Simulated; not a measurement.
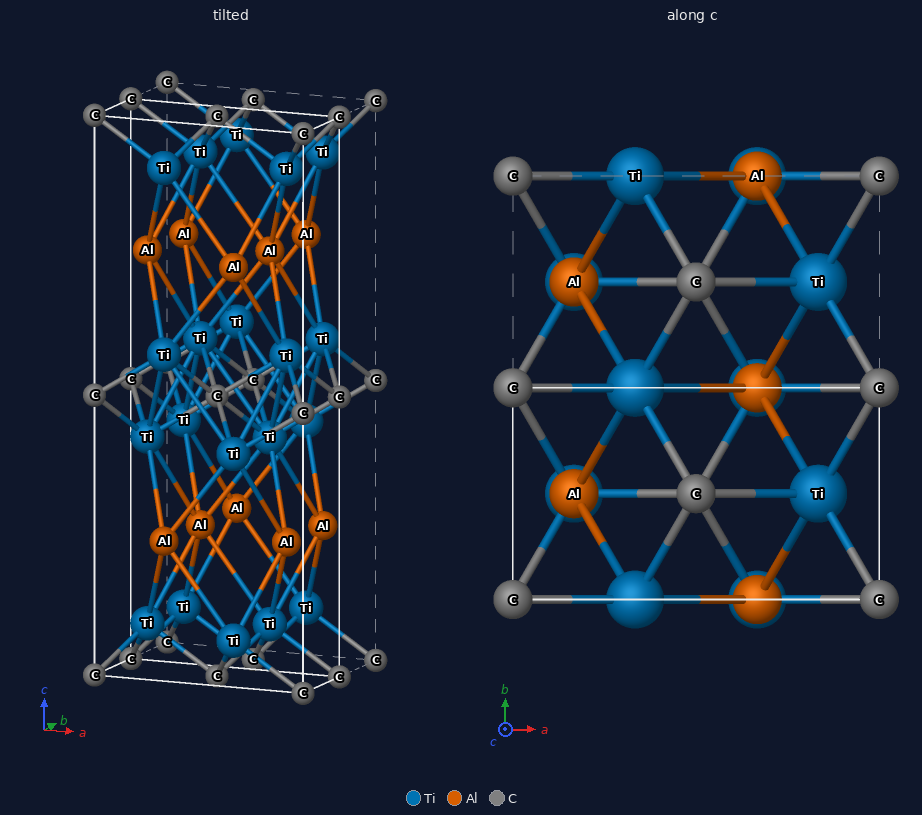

The structure above is drawn in ball-and-stick style and viewed slightly off an axis and along the c axis. One conventional unit cell is drawn solid; the view covers 1×2×1 cells. Cell: a = 5.263 Å, b = 3.038 Å, c = 13.640 Å, α = 90.00°, β = 92.58°, γ = 90.00°.

Caption:

Chemical formula Ti₂AlC. It takes space group C2/m (No. 12) on a base-centred monoclinic lattice. In the cell are 8 Ti, 4 Al, 4 C, which makes 4 formula units. Counting atoms within bonding range gives coordination numbers of Ti 9, Al 6 and C 6. Some metal-metal contacts may not be counted.

The initial geometry was a structure listed in the Materials Project. The cell was then strained or its atoms displaced on purpose. It went into a calculation with the program.

Time and hardware: the PBEsol single point behind this (8 atoms in its input) took 15 s (wall time) on 2 threads of AMD EPYC 9R45 (Zen 5), with a peak memory of 1.2 GiB. The host was shared with other jobs. The program was a development build.
